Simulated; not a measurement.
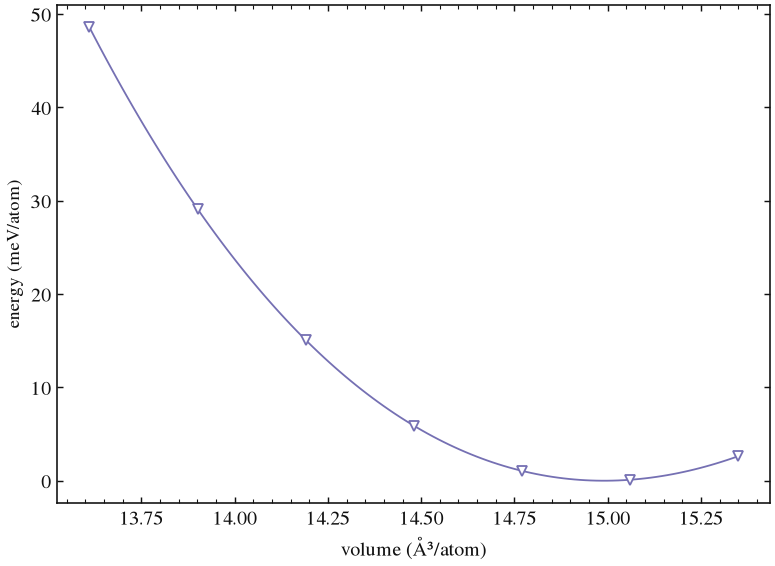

The picture above shows the energy against volume for Al₃Cu₂, space group P-3m1 (No. 164).

Starting cell:
```yaml
crystal:
  lattice:
    - [4.09195, 0.00000, 0.00000]
    - [-2.04598, 3.54373, 0.00000]
    - [0.00000, 0.00000, 4.99278]
  atoms:
    - { symbol: Cu, position: [0.66667, 0.33333, 0.16049] }
    - { symbol: Cu, position: [0.33333, 0.66667, 0.83951] }
    - { symbol: Al, position: [0.66667, 0.33333, 0.65007] }
    - { symbol: Al, position: [0.33333, 0.66667, 0.34993] }
    - { symbol: Al, position: [0.00000, 0.00000, 0.00000] }
```

Calculation: plane-wave DFT, no spin polarisation; energies at scaled volumes of the given cell, shape and fractions fixed, counted from the fit's minimum, third-order Birch-Murnaghan fit. Level: PBE.

- k mesh: 8×8×6
- occupations: Fermi–Dirac
- smearing width: 0.05 eV
- potentials: built-in PAW
- wave cutoff: 420 eV
- density cutoff: 1680 eV

From this curve and the settings, what does the calculation give for the pressure at the same points?

The pressure falls from 12.38 GPa at volume 13.61 Å³/atom to −2.27 GPa at 15.35 Å³/atom, and changes sign near 14.99 Å³/atom.

```tsv
volume (Å³/atom)	pressure (GPa)
13.61	12.38
13.90	9.21
14.19	6.38
14.48	3.84
14.77	1.57
15.06	-0.47
15.35	-2.27
```

Note: the atomic fractions, and in a volume scan the shape, are frozen while scaling, which makes layered, chain and framework solids too stiff.

The PBE equation of state behind this (5 atoms in its input) took 18 s of wall time on 2 threads of Intel Xeon 6975P-C (Granite Rapids). The host was shared, so the time is rough. The program was a development build.
